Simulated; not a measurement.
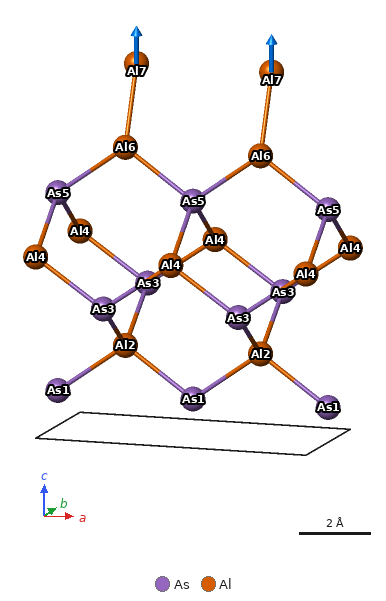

A constrained relaxation of a slab of composition Al$_{4}$As$_{3}$ (cut from the F-43m phase). The starting structure is drawn; blue arrows show the displacements, 5 times their true length.

A ball-and-stick model of the 2 × 1 repeat of the cell, outlined in the plane, without the vacuum, seen slightly off an axis.

Case: Al over the place (0/4, 1/4) of the surface cell, its height relaxed. The slab is the (1 0 0) face of AlAs with Al on it. 6 atoms are held fixed.

Theory: DFT PBEsol, scalar-relativistic, plane waves, PAW.

Input
```yaml
crystal:
  lattice:
    - [4.0125456562, 0.0, 0.0]
    - [0.0, 4.0125456562, 0.0]
    - [0.0, 0.0, 26.0932456083]
  atoms:
    - { symbol: As, position: [0.0, 0.5, 0.3257547999] }
    - { symbol: Al, position: [0.5, 0.5, 0.3801232422] }
    - { symbol: As, position: [0.5, 0.0, 0.4344916847] }
    - { symbol: Al, position: [0.0, 0.0, 0.4871067024] }
    - { symbol: As, position: [0.0, 0.5, 0.5437549896] }
    - { symbol: Al, position: [0.5, 0.5, 0.5983507225] }
    - { symbol: Al, position: [0.5, 0.75, 0.6834302114], spin: 1.0 }
basis:
  ecutwfc: 420
kpoints:
  mp_grid: { grid: [7, 7, 1] }
hamiltonian:
  xc: pbesol
scf:
  occupations: { method: gaussian, width: 0.05 }
output:
  forces: true
  eigenvalues: true
  populations: true
  write_density: true
  write_potential: true
  elf: true
  volumetric_format: npy
magnetization:
  spin_polarized: true
relax:
  adjacent_minimum: "off"
  f_tol: 0.02
  max_steps: 25
  constraints: [{ sites: [0, 1, 2, 3, 4, 5] }, { site: 6, fix: xy }]
efield:
  axis: 3
  dipole_correction: true
  ramp_width: 0.04
```

Launched with:
```bash
dft run input.yaml --threads 2 --pin off --max-ram 5120MiB --backend cpu --events-out ev --progress --plain --runs-dir out
```

> Which element moves most?

Aluminium: up to 0.22 Å, against 0.00 Å for arsenic.

> What did the optimiser do to the structure, and how much energy did it gain?

The energy falls by 89.3 meV per cell of the calculation in 3 geometry steps. The largest force component left free by the constraints goes from 0.91 to 0.0022 eV/Å. The largest move is that of Al7, 0.22 Å along the normal (+c). As stays in place. The lattice vectors keep their values. Among the contacts that change: Al6–Al7 2.436 → 2.638 Å. Cost: 3.1 min on 2 threads of Arm Neoverse V2, with other jobs on the host, peak memory 0.81 GiB.

Limits of the set-up: the periodic images lie only 4.0 Å apart, so the values are limited by the cell's size.
